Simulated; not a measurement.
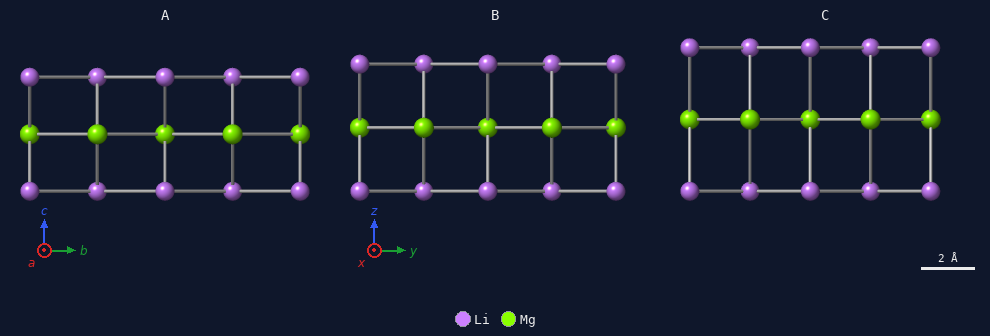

Crystalline LiMg (Cmmm): the ratio of the cell's length along z to its lengths across, counted as 1 for the reference, is changed at fixed volume (a c/a path), with the atoms kept at their fractional coordinates. x, y and z are the Cartesian axes of the input. A ball-and-stick model of the conventional cell (2 times the calculation's cell), repeated 3 × 2 × 1 with one cell outlined, seen along the a axis. Lengths and directions refer to the drawn axes.

Computed with an electronic-structure code, DFT LDA, scalar-relativistic, plane waves, PAW. Set-up: plane-wave cutoff 420 eV; k-point mesh 18 × 18 × 12; occupations gaussian; smearing width 0.15 eV; no spin polarisation. Energies (free energies at the smearing named) are counted from the cell as listed in its source, which wasn't relaxed.

Question: Rank the frames from lowest to highest energy.

Answer: Lowest first: B (the relative ratio 1.00, 0.0 meV/atom), A (the relative ratio 0.85, 29.1 meV/atom), C (the relative ratio 1.20, 78.6 meV/atom). Over the whole scan: the lowest computed point lies at the relative ratio 1.00 (0.0 meV/atom). The end points stand at 29.1 meV/atom (0.85) and 78.6 meV/atom (1.20). The unrelaxed reference is under a pressure of −1.2 GPa. The distortion keeps the space group Cmmm. At the relative ratio 1.20 the cell of the drawing goes a 3.449 → 3.246 Å, b 4.924 → 4.634 Å, c 4.888 → 5.520 Å.

Run times: 5 of the runs behind this (LDA single point; inputs of 2 atoms) needed 10 to 14 s of wall time each (median 11 s), on one thread (processor not recorded). The program was a development build.
